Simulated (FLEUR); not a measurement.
**Energy of KF along an even scaling of the cell**

System: KF (Pm-3m, 2 atoms in the cell).
Method: Kohn-Sham DFT of a periodic cell, PBE, all-electron, no spin polarisation (FLEUR MaX-R8.1 (patched build s14)).

The 7 runs differ only in the geometry, by an even scaling of the cell at fixed fractional positions. The structure derives from a Materials Project entry.

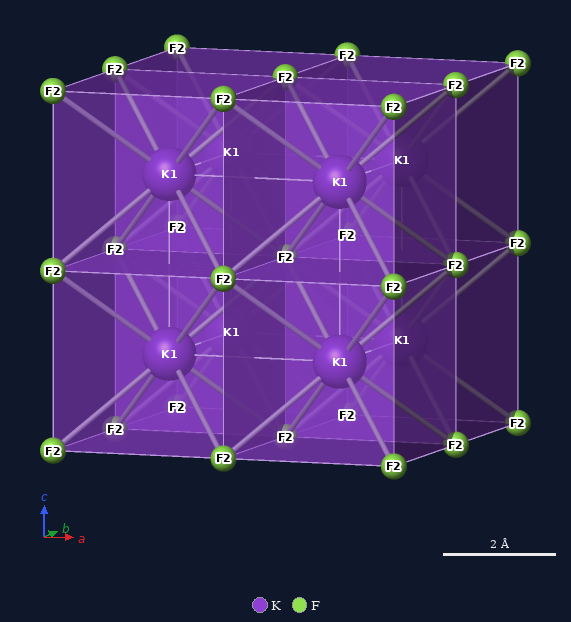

Figure 1. The structure of run 4 (polyhedral view of the cell of the calculation, seen slightly off an axis; polyhedra are completed across the faces of the cell; atoms are numbered from 1 in the order of the input).

### Input of run 4
```
<?xml version="1.0" encoding="UTF-8" standalone="no"?>
<fleurInput fleurInputVersion="0.39">
   <comment>
      KF                                                                                                  
   </comment>
   <calculationSetup>
      <cutoffs Kmax="3.8" Gmax="11.8" GmaxXC="11.8" numbands="0"/>
      <scfLoop itmax="60" minDistance="0.00001" maxIterBroyd="15" imix="Anderson" alpha="0.05" precondParam="0.0" spinf="2.0"/>
      <coreElectrons ctail="T" frcor="F" kcrel="0" coretail_lmax="0"/>
      <xcFunctional name="pbe" relativisticCorrections="F"/>
      <magnetism jspins="1"/>
      <soc l_soc="F" theta="0.0" phi="0.0" spav="F"/>
      <expertModes spex="0" secvar="F"/>
      <geometryOptimization l_f="T" forcealpha="1.0" forcemix="BFGS" epsdisp="0.0005" epsforce="0.0002"/>
      <ldaU l_linMix="F" mixParam="0.05" spinf="1.0"/>
   </calculationSetup>
   <cell>
      <bzIntegration valenceElectrons="16.0" mode="hist" fermiSmearingEnergy="0.00183747">
         <kPointListSelection listName="default-1"/>
         <!-- k-points included here -->
         <xi:include xmlns:xi="http://www.w3.org/2001/XInclude" href="kpts.xml"> </xi:include>
      </bzIntegration>
      <!-- symmetry operations included here -->
      <xi:include xmlns:xi="http://www.w3.org/2001/XInclude" href="sym.xml"> </xi:include>
      <bulkLattice scale="1.0">
         <bravaisMatrix>
            <row-1>    6.1585324023957924     0.0000000000000000     0.0000000000000000</row-1>
            <row-2>    0.0000000000000000     6.1585324023957924     0.0000000000000000</row-2>
            <row-3>    0.0000000000000000     0.0000000000000000     6.1585324023957924</row-3>
         </bravaisMatrix>
      </bulkLattice>
   </cell>
   <atomSpecies>
      <species name="Potassium (K)" element="K" atomicNumber="19">
         <mtSphere radius="2.66" gridPoints="879" logIncrement="0.014"/>
         <atomicCutoffs lmax="11" lnonsphr="8"/>
         <electronConfig flipSpins="F">
            <coreConfig>(1s1/2) (2s1/2) (2p1/2) (2p3/2)</coreConfig>
            <valenceConfig>(3s1/2) (3p1/2) (3p3/2) (4s1/2)</valenceConfig>
            <stateOccupation state="(4s1/2)" spinUp="0.500000" spinDown="0.500000"/>
         </electronConfig>
         <energyParameters s="4" p="3" d="3" f="4"/>
         <lo type="SCLO" l="0" n="3" eDeriv="0"/>
         <lo type="HELO" l="1" n="4" eDeriv="0"/>
         <lo type="HELO" l="1" n="4" eDeriv="1"/>
         <lo type="SCLO" l="2" n="3" eDeriv="2"/>
         <lo type="SCLO" l="3" n="4" eDeriv="2"/>
      </species>
      <species name="Fluorine (F)" element="F" atomicNumber="9">
         <mtSphere radius="2.08" gridPoints="707" logIncrement="0.016"/>
         <atomicCutoffs lmax="9" lnonsphr="7"/>
         <electronConfig flipSpins="F">
            <coreConfig>(1s1/2)</coreConfig>
            <valenceConfig>(2s1/2) (2p1/2) (2p3/2)</valenceConfig>
            <stateOccupation state="(2p1/2)" spinUp="0.833333" spinDown="0.833333"/>
            <stateOccupation state="(2p3/2)" spinUp="1.666667" spinDown="1.666667"/>
         </electronConfig>
         <energyParameters s="2" p="2" d="3" f="4"/>
         <lo type="SCLO" l="0" n="2" eDeriv="2"/>
         <lo type="SCLO" l="1" n="2" eDeriv="2"/>
         <lo type="SCLO" l="2" n="3" eDeriv="2"/>
      </species>
   </atomSpecies>
   <atomGroups>
      <atomGroup species="Potassium (K)">
         <relPos label="                   1">.0000000000 .0000000000 .0000000000</relPos>
         <force calculate="T" relaxXYZ="TTT"/>
      </atomGroup>
      <atomGroup species="Fluorine (F)">
         <relPos label="                   2">1.000/2.000 1.000/2.000 1.000/2.000</relPos>
         <force calculate="T" relaxXYZ="TTT"/>
      </atomGroup>
   </atomGroups>
   <output dos="F" band="F" slice="F">
      <checks vchk="F" cdinf="F"/>
      <bandDOS minEnergy="-.5*Htr" maxEnergy="0.5*Htr" sigma="0.015" storeEVData="T"/>
      <vacuumDOS vacdos="F" integ="F" star="F" nstars="0" locx1="0.0" locy1="0.0" locx2="0.0" locy2="0.0" nstm="0" tworkf="0.0"/>
      <unfoldingBand unfoldBand="F" supercellX="1" supercellY="1" supercellZ="1"/>
      <plotting iplot="0" polar="F">
         <plot TwoD="T" vec1="  1.0  0.0  0.0" vec2="  0.0  1.0  0.0" vec3="  0.0  0.0  1.0" zero="  0.0  0.0  0.0" file="plot"/>
      </plotting>
      <chargeDensitySlicing numkpt="0" minEigenval="0.0" maxEigenval="0.0" nnne="0" pallst="F"/>
      <specialOutput eonly="F"/>
      <magneticCircularDichroism mcd="F" energyLo="-10.0" energyUp="0.0"/>
   </output>
  <!-- We include the file relax.xml here to enable relaxations (see documentation) -->
  <xi:include xmlns:xi="http://www.w3.org/2001/XInclude" href="relax.xml"> <xi:fallback/> </xi:include>
</fleurInput>
```

Command:
```bash
inpgen -f crystal.txt -profile fastHighL; fleur
```

Lattice vectors (Å) and fractional positions of run 4:
```
   3.258955    0.000000    0.000000
   0.000000    3.258955    0.000000
   0.000000    0.000000    3.258955
K   0.000000  0.000000  0.000000
F   0.500000  0.500000  0.500000
```

Run 6 has the same physical settings and fractional positions; its lattice vectors (Å) are:
```
   3.301841    0.000000    0.000000
   0.000000    3.301841    0.000000
   0.000000    0.000000    3.301841
```

### Results, with one run withheld

```csv
run,volume per atom (Å³),"free energy per atom, from the lowest run given (meV)",gap on the mesh (eV)
1,16.268,6.98,6.70
2,16.614,2.93,6.54
3,16.960,0.67,6.40
4,17.306,0.00,6.26
5,17.652,0.74,6.12
6,17.999,?,?
7,18.345,5.77,5.87
```

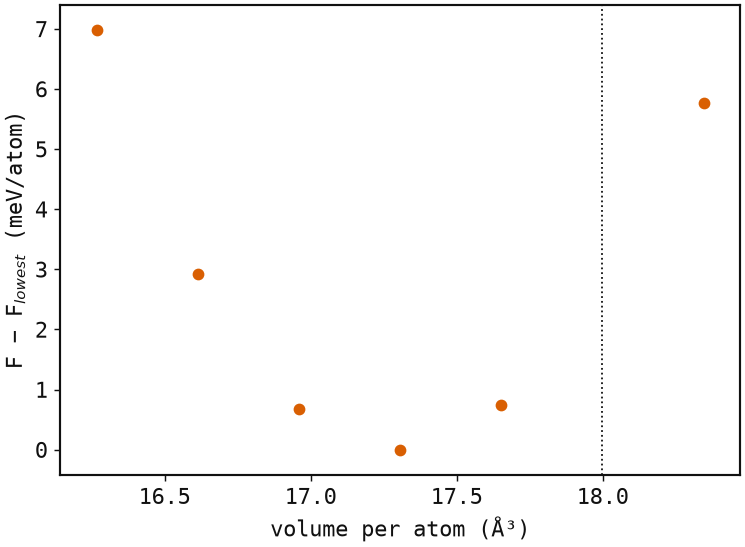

Figure 2. Free energy per atom of the runs given; the dotted line marks run 6.

Fit the runs given and predict run 6.

A cubic polynomial in V^(−2/3) (the Birch–Murnaghan form), fitted to the 6 runs given, misses them by under 0.01 meV per atom. With x = V^(−2/3) − 0.15026 Å⁻², it reads F = 0.091381 + 251.44 x + 1.7824e+05 x² + 7.5112e+05 x³ (meV per atom). At run 6 it gives 2.71 meV per atom, and the run itself gives 2.65. The fit has its minimum at 17.291 Å³ per atom, where V d²F/dV² gives 32.5 GPa: the bulk modulus at this level, since symmetry fixes the shape and the positions. The gap on the mesh goes, without turning, from 6.70 eV in run 1 to 5.87 eV in run 7; run 6 has 5.99 eV. These are gaps of this functional on this mesh, which can miss the band edges; they aren't the measured gap.

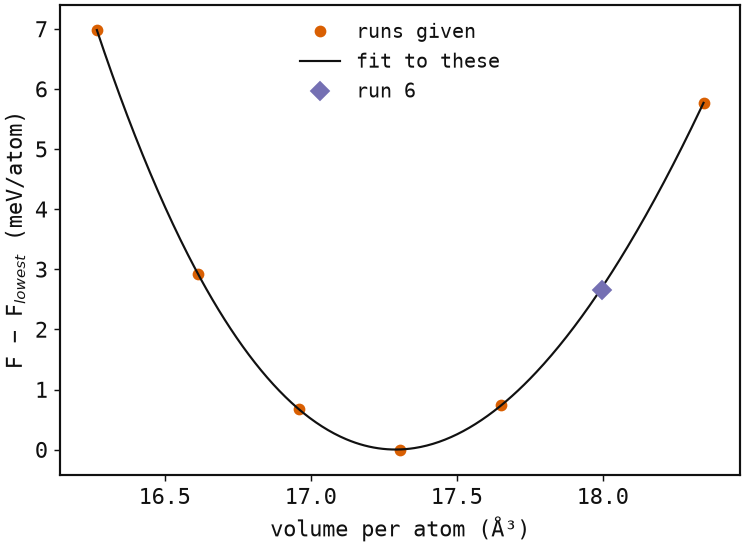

Figure 3. The fit and the withheld run.

### Output (run 6)
```
Welcome to FLEUR        (www.flapw.de)
      MaX-Release 8.1          (www.max-centre.eu)

 ========== k-point set info ==========
 Selected k-point list: default-1
 k-point list type: mesh
 8 x 8 x 8
 Number of k points: 35

 ------------Calculation Setup---------------------------
 Number of OMP-threads    :            1
 Number of basis functions:          321
 Approximate size of matrices (H+S) per k-point:         0.002 GB
 --------------------------------------------------------

 Iteration:     1   Distance:      15.10938713 me/bohr^3

 Iteration:     2   Distance:      12.72903679 me/bohr^3

 Iteration:     3   Distance:       4.04012107 me/bohr^3

 Iteration:     4   Distance:       6.83093621 me/bohr^3

 Iteration:     5   Distance:       1.11409381 me/bohr^3

 Iteration:     6   Distance:       0.89340169 me/bohr^3

 Iteration:     7   Distance:       0.64038043 me/bohr^3

 Iteration:     8   Distance:       0.05711440 me/bohr^3

 Iteration:     9   Distance:       0.03460005 me/bohr^3

 Iteration:    10   Distance:       0.01183226 me/bohr^3

 Iteration:    11   Distance:       0.00941477 me/bohr^3

 Iteration:    12   Distance:       0.00104370 me/bohr^3

 Iteration:    13   Distance:       0.00103759 me/bohr^3

 Iteration:    14   Distance:       0.00009145 me/bohr^3

 Iteration:    15   Distance:       0.00004785 me/bohr^3

 Iteration:    16   Distance:       0.00003918 me/bohr^3

 Iteration:    17   Distance:       0.00001293 me/bohr^3

 Iteration:    18   Distance:       0.00000152 me/bohr^3

 ********************************************************************
 Run finished successfully
 Stop message:
   all done
 ********************************************************************
```

Wall time of the runs with 2 atoms in the input: PBE equation of state (6 runs), 18 to 23 s each; PBE single point, 37 s. They ran on one thread of AMD EPYC 7B13 (Zen 3). This isn't a like-for-like benchmark. The hosts were shared with other jobs.
